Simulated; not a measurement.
## Geometry relaxation, with input and output: Mg₈HO₈ (part 2 of 2)

The same run, continued: Mg₈HO₈ (defect cell, 17 atoms in the cell); DFT PBE, scalar-relativistic, plane waves, PAW, PAW set soft_1, spin-polarised; cutoff 420 eV, 2×2×2 k-mesh, Fermi–Dirac smearing of 0.05 eV, collinear spins. The structure derives from an entry of the Crystallography Open Database. It belongs to a series of runs on one base structure; here: start relaxed.

Geometry of the input (Å; fractional positions):
```
0.0000  3.9520  3.9520
3.9520  0.0000  3.9520
3.9520  3.9520  0.0000
Mg 0.0000  0.0000  0.0000
O  0.2500  0.2500  0.2500
Mg -0.0000  0.0000  0.5000
O  0.2500  0.2500  0.7500
Mg -0.0000  0.5000  0.0000
O  0.2500  0.7500  0.2500
Mg -0.0000  0.5000  0.5000
O  0.2500  0.7500  0.7500
Mg 0.5000  -0.0000  0.0000
O  0.7500  0.2500  0.2500
Mg 0.5000  -0.0000  0.5000
O  0.7500  0.2500  0.7500
Mg 0.5000  0.5000  0.0000
O  0.7500  0.7500  0.2500
Mg 0.5000  0.5000  0.5000
O  0.7500  0.7500  0.7500
H  0.1404  0.6496  0.1116
```

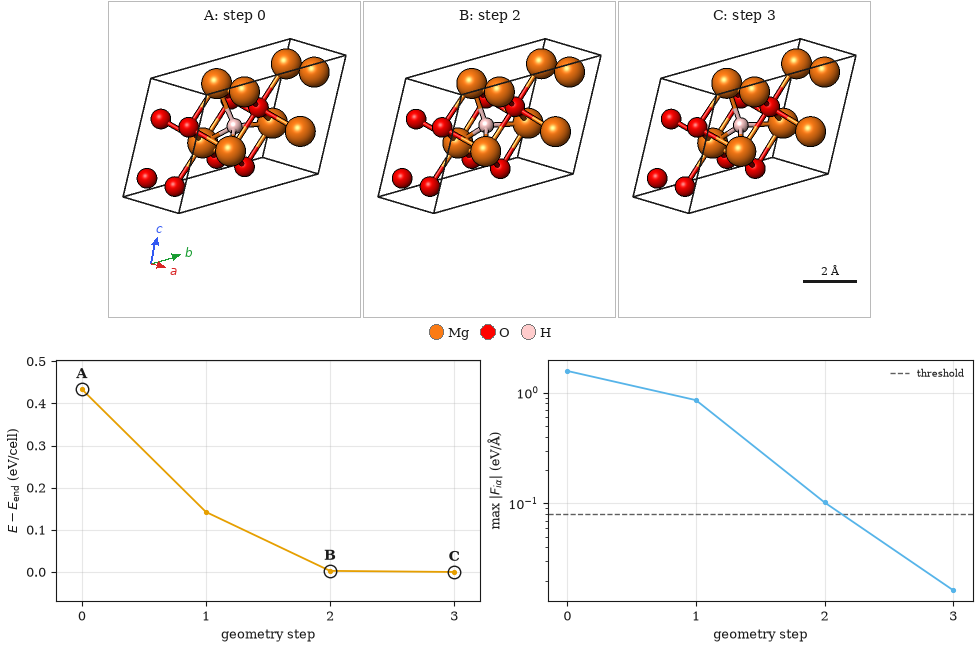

Figure 1. Frames of the relaxation (ball-and-stick view of the cell of the calculation (origin shifted), seen slightly off an axis) above the curves, on which the letters mark them (the first geometry is step 0 here and step 1 in the log).

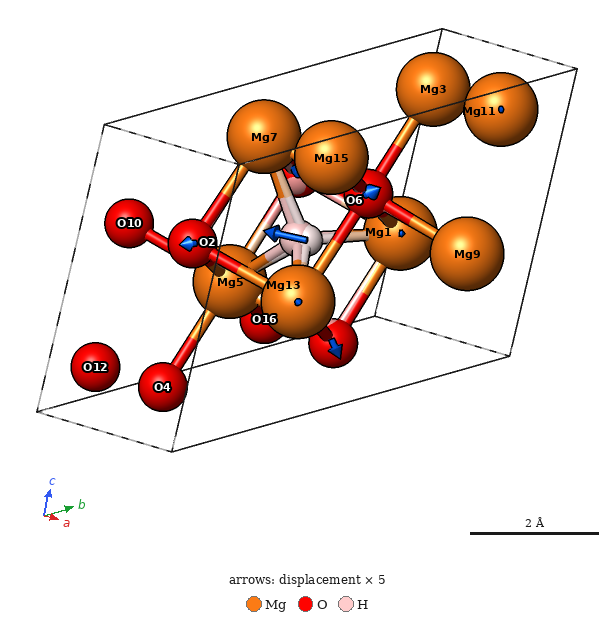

Figure 2. Start (faint) and end (solid) with the displacements as blue arrows, magnified 5 times (ball-and-stick view of the cell of the calculation (origin shifted), seen slightly off an axis). The atom that moves furthest is H17 (0.15 Å). Largest moves by element: H 0.15 Å, O 0.08 Å, Mg 0.02 Å. The lattice vectors keep their values. Among the contacts that change: Mg1–H17 1.604 → 1.725 Å, Mg5–H17 1.836 → 1.725 Å, Mg13–H17 1.648 → 1.725 Å, Mg7–H17 1.779 → 1.725 Å. Among the angles that change: Mg1–H17–Mg13 118.5° → 109.5°, Mg5–H17–Mg7 101.2° → 109.5°, Mg3–O2–Mg13 180.0° → 176.9°. The energy falls by 0.434 eV per cell of the calculation in 3 geometry steps. Largest force component: 1.6 eV/Å at the start, 0.016 eV/Å at the end. (Atoms are counted from 1 in the order of the input.)

```
SCF converged after 7 iterations
Magnetization: 0.7500 μB (64.8750 up, 64.1250 down)
Absolute magnetization: 0.7932 μB (∫|ρ↑−ρ↓|, with the PAW one-centre terms)
Spin contamination: 0.0021 ħ² per cell (⟨S²⟩ above its minimum at these occupations)
Per-site moments (μB) at R_I (Å): [(0.0014630387489071987, 0.7116618504351762), (0.0790158493479401, 0.7346718525493333), (0.001224055312316675, 0.8006274396257356), (-0.0007047928879317418, 0.8117164913453165), (0.0014649995439443065, 0.7116887936470119), (0.07904268749486908, 0.7344919744808052), (0.0014596269259785997, 0.7117359365895808), (0.0790359560575981, 0.7347462424715983), (0.0012228053224451697, 0.8006470101689783), (-0.0007046248159181874, 0.8117777219479251), (0.0012223479234047408, 0.8006662210723587), (-0.0007046519616106935, 0.8117336339528832), (0.001459128030825828, 0.711689412100301), (0.07901685042109088, 0.7348297783738746), (0.0012244308486557603, 0.8006095872352359), (-0.0007048385305990958, 0.811669933389833), (0.3237691045685792, 0.7116618504351762)]
Free energy (F): -19959.533256 eV
Harris-Foulkes:  -19959.533256 eV  (|F-HF|=5.82e-11)
Internal energy: -19959.521288 eV  (E = F + TS)
E sigma→0 (E₀):  -19959.527272 eV
Entropy (-TS):   -0.011969 eV (-0.704 meV/atom)
Fermi energy:    14.780844 eV
--- Per-component energies (eV) ---
  E_band       = -1983.398911
  E_kinetic    = 2020.881035
  E_local      = -12513.171993  (includes V_loc(G=0)·N_el)
  E_nonlocal   = 1980.768805
  E_hartree    = 4132.764664
  E_xc         = -831.788981
  E_vxc        = -1067.267186  (∫ρ·V_xc dr)
  E_paw        = -3702.398931  (= ΣΔE_a)
  E_vpaw       = -670.143020  (= ΣTr[D̂ρ^β])
  E_aug_tail   = 0.003911  (compensation charges beyond the density's cutoff)
  E_ewald      = -11046.579798
  E_smearing   = -0.011969  (= −TS)
  E_closure    = 0.000000  (closes the sum)
  Σ components = -19959.533256   (vs F -19959.533256, Δ=0.00e0)
--- Forces (eV/Å), atoms counted from 1 ---
  atom   1  Mg    -0.01129061     0.01136947    -0.01073775
  atom   2  O     -0.00474076     0.00053207    -0.00758180
  atom   3  Mg    -0.00622838     0.00799275     0.00635890
  atom   4  O      0.01049042    -0.00567648    -0.01642208
  atom   5  Mg     0.01092304     0.01245920     0.01246993
  atom   6  O      0.00612284     0.00182884     0.01235846
  atom   7  Mg    -0.01355482    -0.01203378     0.01373828
  atom   8  O      0.00016740    -0.00321584     0.00546640
  atom   9  Mg     0.00811939     0.00851416    -0.00923797
  atom  10  O     -0.01173672    -0.00861171     0.01631295
  atom  11  Mg    -0.01188211    -0.01149966    -0.01406531
  atom  12  O      0.00960521     0.01175860     0.01265593
  atom  13  Mg     0.01138200    -0.01127535    -0.01224077
  atom  14  O     -0.00072372    -0.00280106    -0.00241039
  atom  15  Mg     0.00932152    -0.00740423     0.00813946
  atom  16  O     -0.00563277     0.00960080    -0.01312908
  atom  17  H     -0.00033633    -0.00153754    -0.00166263
  max |Σ_I F_I| component: 1.25e-5 eV/Å
--- Relaxed structure (4 steps of the walk, 4 accepted, 0 SCFs on fresh bases) ---
  F+E_penalty+E_count = -19959.53325622 eV   max|allowed force component| = 1.642e-2 eV/Å
  atoms:
    - { symbol: Mg, position: [-0.00013152645489103052, 0.0045110828557367606, -0.0018227575601053299] }
    - { symbol: O, position: [0.25605444640424896, 0.2361625868035614, 0.25431265060885] }
    - { symbol: Mg, position: [-0.0006373075509581207, 0.001973063119242192, 0.4996999492369296] }
    - { symbol: O, position: [0.25087732592364875, 0.25151256606025396, 0.7491843266047464] }
    - { symbol: Mg, position: [-0.00013926408343784002, 0.5004390122554869, -0.0017928837303617662] }
    - { symbol: O, position: [0.25598077801173236, 0.7564590024524632, 0.2543343346844219] }
    - { symbol: Mg, position: [-0.00017220289878089323, 0.500406662197092, 0.5023181679494598] }
    - { symbol: O, position: [0.256036679229812, 0.7565254247013128, 0.7338907979309249] }
    - { symbol: Mg, position: [0.5014242196306762, 0.0019839026921895098, -0.00239824141392031] }
    - { symbol: O, position: [0.7508908891703598, 0.2514384869936986, 0.24921340489930388] }
    - { symbol: Mg, position: [0.5014793169980913, 0.0020364420024899244, 0.4997822016487649] }
    - { symbol: O, position: [0.7508851725617671, 0.25142288457745066, 0.7492126073625541] }
    - { symbol: Mg, position: [0.5039953075485436, 0.5004242034898195, -0.0018443585724267075] }
    - { symbol: O, position: [0.7355482699032048, 0.7565847482886481, 0.2543512827053396] }
    - { symbol: Mg, position: [0.5014442183677412, 0.49983352598961583, 0.49972991589266536] }
    - { symbol: O, position: [0.7509662581627087, 0.7514241682764858, 0.7491879328541314] }
    - { symbol: H, position: [0.12591831907553291, 0.6264487372444527, 0.1242164688987224] }
```

Trajectory as extended XYZ (Å, eV, eV/Å), 4 frames, from step=1 to step=4
```
17
Lattice="0.0000 3.9520 3.9520 3.9520 0.0000 3.9520 3.9520 3.9520 0.0000" Properties=species:S:1:pos:R:3:forces:R:3 step=1 energy=-19959.09953
Mg    0.0000    0.0000    0.0000    0.9300  -1.0375   0.7296
O     1.9760    1.9760    1.9760   -0.9214   0.9009  -0.9596
Mg    1.9760    1.9760    0.0000    0.0438   0.0004   0.0765
O     3.9520    3.9520    1.9760   -0.0050   0.0033  -0.0068
Mg    1.9760    0.0000    1.9760   -0.0604  -0.0382  -0.1560
O     3.9520    1.9760    3.9520    1.5383   1.5736   1.4031
Mg    3.9520    1.9760    1.9760    0.1435   0.1707  -0.3490
O     5.9280    3.9520    3.9520   -1.4067  -1.3806   1.2224
Mg    0.0000    1.9760    1.9760    0.0875   0.0747   0.0372
O     1.9760    3.9520    3.9520   -0.0029  -0.0009  -0.0040
Mg    1.9760    3.9520    1.9760   -0.0778  -0.0910  -0.0102
O     3.9520    5.9280    3.9520    0.0005   0.0021  -0.0025
Mg    1.9760    1.9760    3.9520   -0.8128   0.7191   0.5030
O     3.9520    3.9520    5.9280    0.9766  -1.0042  -1.0670
Mg    3.9520    3.9520    3.9520   -0.0033   0.0471   0.0602
O     5.9280    5.9280    5.9280    0.0025  -0.0046  -0.0054
H     3.0081    0.9959    3.1221   -0.4326   0.0650  -1.4718
17
Lattice="0.0000 3.9520 3.9520 3.9520 0.0000 3.9520 3.9520 3.9520 0.0000" Properties=species:S:1:pos:R:3:forces:R:3 step=2 energy=-19959.39085
Mg    0.0043   -0.0054    0.0036    0.5088  -0.5206   0.5029
O     1.9604    1.9925    1.9623   -0.5497   0.5384  -0.5578
Mg    1.9819    1.9713    0.0005   -0.0824   0.0741   0.0546
O     3.9542    3.9512    1.9782   -0.0111   0.0044  -0.0169
Mg    1.9786    0.0019    1.9795   -0.1038  -0.1038  -0.0979
O     3.9731    1.9971    3.9735    0.8231   0.8259   0.8000
Mg    3.9523    1.9757    1.9763    0.1772   0.1775  -0.1769
O     5.9077    3.9316    3.9737   -0.7311  -0.7297   0.6945
Mg   -0.0016    1.9730    1.9837    0.0580   0.0613  -0.0922
O     1.9764    3.9518    3.9565   -0.0122  -0.0077  -0.0124
Mg    1.9799    3.9545    1.9834   -0.0650  -0.0612  -0.0879
O     3.9525    5.9279    3.9555    0.0084   0.0126  -0.0048
Mg    1.9715    1.9796    3.9555   -0.4115   0.4027   0.3991
O     3.9703    3.9345    5.9125    0.5676  -0.5801  -0.5895
Mg    3.9477    3.9575    3.9516    0.0726  -0.0805   0.0564
O     5.9281    5.9292    5.9305    0.0022  -0.0093  -0.0148
H     2.9947    0.9959    3.0694   -0.2512  -0.0040  -0.8574
17
Lattice="0.0000 3.9520 3.9520 3.9520 0.0000 3.9520 3.9520 3.9520 0.0000" Properties=species:S:1:pos:R:3:forces:R:3 step=3 energy=-19959.53064
Mg    0.0101   -0.0090    0.0152    0.0540  -0.0284   0.0696
O     1.9378    2.0167    1.9434    0.0278  -0.0158   0.0427
Mg    1.9826    1.9709    0.0022   -0.0005   0.0068   0.0227
O     3.9556    3.9516    1.9819    0.0069  -0.0091   0.0232
Mg    1.9770   -0.0009    1.9827   -0.1021  -0.1011  -0.0885
O     3.9979    2.0205    4.0036   -0.0636  -0.0606  -0.0597
Mg    3.9585    1.9807    1.9782    0.0711   0.0717  -0.0326
O     5.8862    3.9088    4.0033    0.0607   0.0624  -0.0456
Mg   -0.0034    1.9707    1.9875    0.0266   0.0248   0.0102
O     1.9769    3.9517    3.9615    0.0149   0.0068  -0.0046
Mg    1.9838    3.9579    1.9884   -0.0255  -0.0283   0.0025
O     3.9542    5.9290    3.9603   -0.0092  -0.0155  -0.0051
Mg    1.9688    1.9844    3.9673   -0.0068   0.0323   0.0480
O     3.9955    3.9110    5.8940   -0.0202   0.0317   0.0455
Mg    3.9482    3.9574    3.9535    0.0085  -0.0036   0.0225
O     5.9293    5.9299    5.9345   -0.0086   0.0079   0.0153
H     2.9731    0.9886    2.9889   -0.0340   0.0180  -0.0659
17
Lattice="0.0000 3.9520 3.9520 3.9520 0.0000 3.9520 3.9520 3.9520 0.0000" Properties=species:S:1:pos:R:3:forces:R:3 step=4 energy=-19959.53326
Mg    0.0106   -0.0077    0.0173   -0.0113   0.0114  -0.0107
O     1.9384    2.0170    1.9452   -0.0047   0.0005  -0.0076
Mg    1.9826    1.9723    0.0053   -0.0062   0.0080   0.0064
O     3.9548    3.9522    1.9854    0.0105  -0.0057  -0.0164
Mg    1.9706   -0.0076    1.9772    0.0109   0.0125   0.0125
O     3.9947    2.0168    4.0012    0.0061   0.0018   0.0124
Mg    3.9628    1.9845    1.9769   -0.0136  -0.0120   0.0137
O     5.8901    3.9122    4.0016    0.0002  -0.0032   0.0055
Mg   -0.0016    1.9722    1.9895    0.0081   0.0085  -0.0092
O     1.9786    3.9524    3.9612   -0.0117  -0.0086   0.0163
Mg    1.9832    3.9570    1.9899   -0.0119  -0.0115  -0.0141
O     3.9545    5.9284    3.9611    0.0096   0.0118   0.0127
Mg    1.9704    1.9845    3.9695    0.0114  -0.0113  -0.0122
O     3.9952    3.9121    5.8969   -0.0007  -0.0028  -0.0024
Mg    3.9503    3.9566    3.9571    0.0093  -0.0074   0.0081
O     5.9304    5.9286    5.9374   -0.0056   0.0096  -0.0131
H     2.9666    0.9885    2.9734   -0.0003  -0.0015  -0.0017
```

Key numbers

- outcome: converged
- electrons treated: 129
- free energy: −19959.5333 eV
- Fermi energy: 14.781 eV
- net moment of the cell: 0.75 μB
- integrated absolute moment: 0.79 μB
- final volume: 123.45 Å³
- largest force (length of the vector) at the end: 0.023 eV/Å
- hardware: 1 thread of Arm Neoverse V1, 24 GiB of memory available, shared host
- wall time: 36 s
- peak memory: 0.45 GiB

Remarks

The input asks for low accuracy. The k-point mesh may be coarse for a cell of this size, so the results may not be converged.
